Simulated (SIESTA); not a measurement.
# Energy of BiTe along an even scaling of the cell

System: BiTe (2 atoms in the cell).
Method: Kohn-Sham DFT of a periodic cell, PBE, PseudoDojo 0.4 standard, converted to PSML, no spin polarisation (SIESTA 5.4.2).

The 7 runs differ only in the geometry, by an even scaling of the cell at fixed fractional positions. The structure derives from a Materials Project entry.

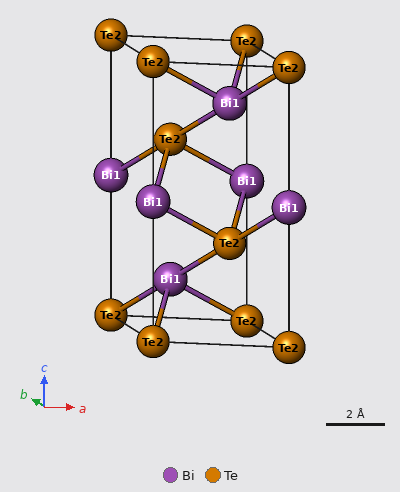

Figure 1. The structure of run 4 (ball-and-stick view of the cell 3 times as large as that of the calculation, set on its symmetry axes, seen slightly off an axis; atoms are numbered from 1 in the order of the input). An atom can appear more than once, as a periodic image.

### Input of run 4
```
SystemName                      BiTe
SystemLabel                     BiTe
NumberOfSpecies                 2
NumberOfAtoms                   2
%block ChemicalSpeciesLabel
  1  83 Bi
  2  52 Te
%endblock ChemicalSpeciesLabel

LatticeConstant                 1.0 Ang
%block LatticeVectors
     2.4227077728     1.3987509848     3.3172919545
    -2.4227077728     1.3987509848     3.3172919545
     0.0000000000    -2.7975019696     3.3172919545
%endblock LatticeVectors
AtomicCoordinatesFormat         Fractional
%block AtomicCoordinatesAndAtomicSpecies
     0.5000000000     0.5000000000     0.5000000000  1  Bi
     0.0000000000     0.0000000000     0.0000000000  2  Te
%endblock AtomicCoordinatesAndAtomicSpecies

%block kgrid.MonkhorstPack
    7   0   0  0.0
    0   7   0  0.0
    0   0   7  0.0
%endblock kgrid.MonkhorstPack
XC.Functional                   GGA
XC.Authors                      PBE
PAO.BasisSize                   DZP
PAO.EnergyShift                 0.003 Ry
Mesh.Cutoff                     500 Ry
OccupationFunction              FD
ElectronicTemperature           0.05 eV
MaxSCFIterations                120
SCF.MustConverge                false
SCF.Mixer.Method                Pulay
SCF.Mixer.Weight                0.25
SCF.Mixer.History               8
SCF.DM.Tolerance                5.0e-05
SCF.H.Tolerance                 1.0e-03 eV
WriteForces                     true
Charge.Mulliken                 end
Charge.Hirshfeld                end
Charge.Voronoi                  end
SaveRho                         true
SaveElectrostaticPotential      true
%block PAO.Basis
  Bi 4
  n=6 0 2
    5.784 0.000
  n=6 1 2
    8.130 0.000
  n=5 2 2
    3.882 0.000
  n=6 2 1
    8.130
  Te 4
  n=5 0 2
    5.635 0.000
  n=5 1 2
    7.297 0.000
  n=4 2 2
    3.260 0.000
  n=5 2 1
    7.297
%endblock PAO.Basis
```

Command:
```bash
siesta < BiTe.fdf > BiTe.out 2>&1
```

Run 5 has the same physical settings and fractional positions; its lattice vectors (Å) are:
```
   2.438753    1.408015    3.339261
  -2.438753    1.408015    3.339261
   0.000000   -2.816029    3.339261
```

### Results, with one run withheld

| run | volume per atom (Å³) | free energy per atom, from the lowest run given (meV) | pressure (GPa) |
| --- | --- | --- | --- |
| 1 | 31.701 | 34.21 | 4.61 |
| 2 | 32.376 | 17.68 | 3.26 |
| 3 | 33.050 | 6.66 | 2.03 |
| 4 | 33.725 | 0.31 | 1.02 |
| 5 | 34.399 | ? | ? |
| 6 | 35.074 | 0.00 | −0.88 |
| 7 | 35.748 | 5.31 | −1.61 |

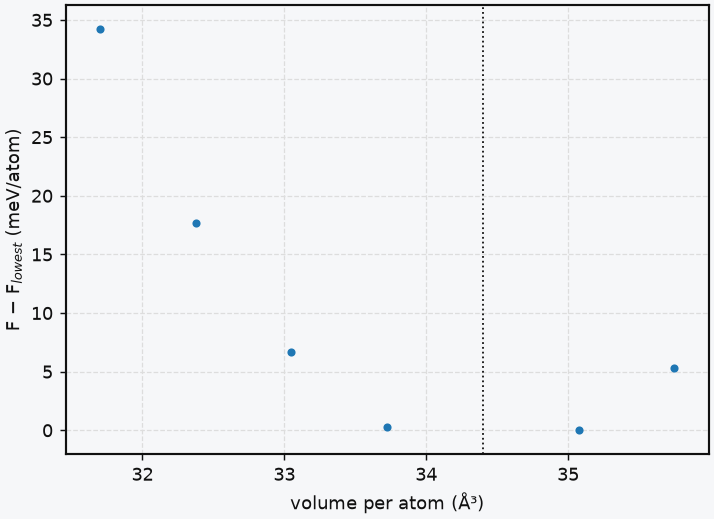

Figure 2. Free energy per atom of the runs given; the dotted line marks run 5.

Estimate the energy of run 5 from the others.

A cubic polynomial in V^(−2/3) (the Birch–Murnaghan form), fitted to the 6 runs given, misses them by at most 0.06 meV per atom. With x = V^(−2/3) − 0.09611 Å⁻², it reads F = 1.4071 + 4010.3 x + 1.2735e+06 x² + 3.2489e+06 x³ (meV per atom). At run 5 it gives −1.76 meV per atom, and the run itself gives −1.90. The slope of the fit gives a pressure −dF/dV of 0.01 GPa there, and the run prints 0.03 GPa. The fit has its minimum at 34.409 Å³ per atom, where V d²F/dV² gives 46.5 GPa. Cell shape and fractional positions are held, so this is the stiffness under even scaling; the relaxed bulk modulus wasn't computed.

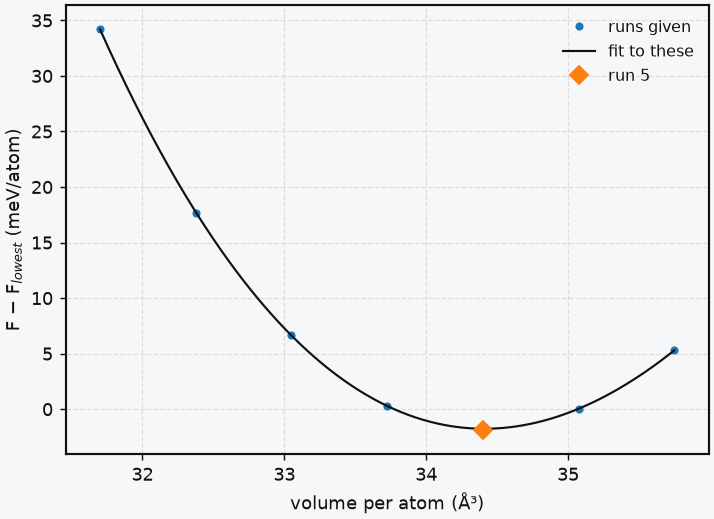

Figure 3. The fit and the withheld run.

### Some lines of the output (run 5)
```
[...]
outcell: Cell volume (Ang**3)        :     68.7981
stepf: Fermi-Dirac step function
siesta: Etot    =     -5085.334917
siesta: FreeEng =     -5085.345641
        iscf     Eharris(eV)        E_KS(eV)     FreeEng(eV)     dDmax    Ef(eV) dHmax(eV)
siesta: E_KS(eV) =            -5085.4473
siesta: E_KS - E_eggbox =     -5085.4473
siesta: Etot    =     -5085.447337
siesta: FreeEng =     -5085.459747
siesta:         Fermi =      -3.783662
siesta: Cell volume =         68.798118 Ang**3
    Orbital volume contribution        =           2.124406 eV
```

Notes: Points of doubt noted for this run: mulliken charges of long orbitals. Spin–orbit coupling is left out, which matters for Bi. With a small basis of atomic orbitals these values can differ much from converged plane-wave results.

Run times: 7 timed runs behind this (PBE single point; inputs of 2 atoms) took 22 to 24 s of wall time each (median 23 s), on one thread of Intel Xeon 6975P-C (Granite Rapids). The hosts were shared with other jobs, which can slow a run.
